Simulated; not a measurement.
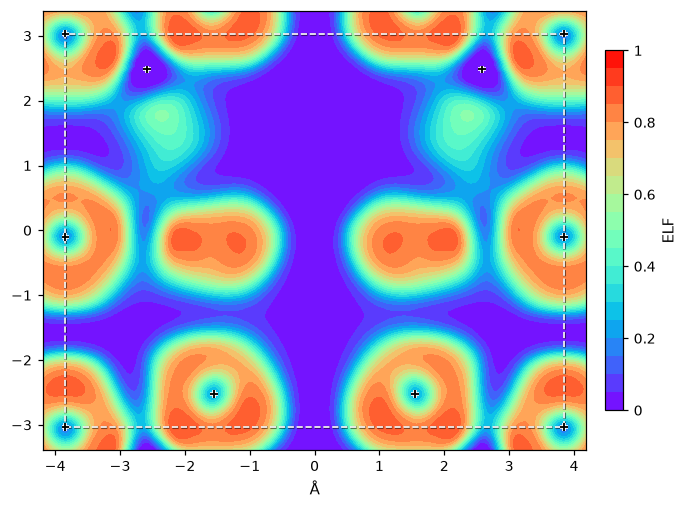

The electron localisation function on a plane through atoms (crosses mark nuclei in the plane).

These are results of an electronic-structure code, DFT PBEsol, scalar-relativistic, plane waves, PAW, not measurements.

Candidates:
A. B$_{2}$O$_{3}$, a = 7.68 Å, b = 4.50 Å, c = 4.07 Å, α = 90.00°, β = 90.00°, γ = 90.00°. Space group Cmc2₁; changed on purpose from its base cell (volume × 0.94, shape and atoms relaxed); computed pressure about 10 GPa in this cell.
B. Al$_{3}$GaN$_{4}$, a = 5.04 Å, b = 3.13 Å, c = 5.20 Å, α = 90.00°, β = 90.03°, γ = 90.00°. Space group Pm; a structure from a database of computed crystals, not necessarily the ambient phase; changed on purpose from its base cell (strain +0.000 along x and y, -0.040 along z, atoms carried along); not relaxed (largest force 0.7 eV/Å); computed pressure about 9 GPa in this cell.
C. CaB$_{6}$, a = 4.04 Å, b = 4.04 Å, c = 4.04 Å, α = 90.00°, β = 90.00°, γ = 90.00°. Space group Pm-3m; changed on purpose from its base cell (volume × 0.94, shape and atoms relaxed); computed pressure about 11 GPa in this cell.

> Which candidate gave the map?

Candidate A: B$_{2}$O$_{3}$ on the (011̄) plane of the conventional cell, which holds B and O. B–O (1.37 Å): the ELF peaks at about 0.90 between the atoms; a short, strongly polar bond.

Time and hardware: 3 timed runs behind this (inputs of 7 to 10 atoms) needed 3.2 to 55 s of wall time each, on 2 threads of various AMD EPYC and Intel Xeon processors. The hosts were shared with other jobs. The program was a development build.
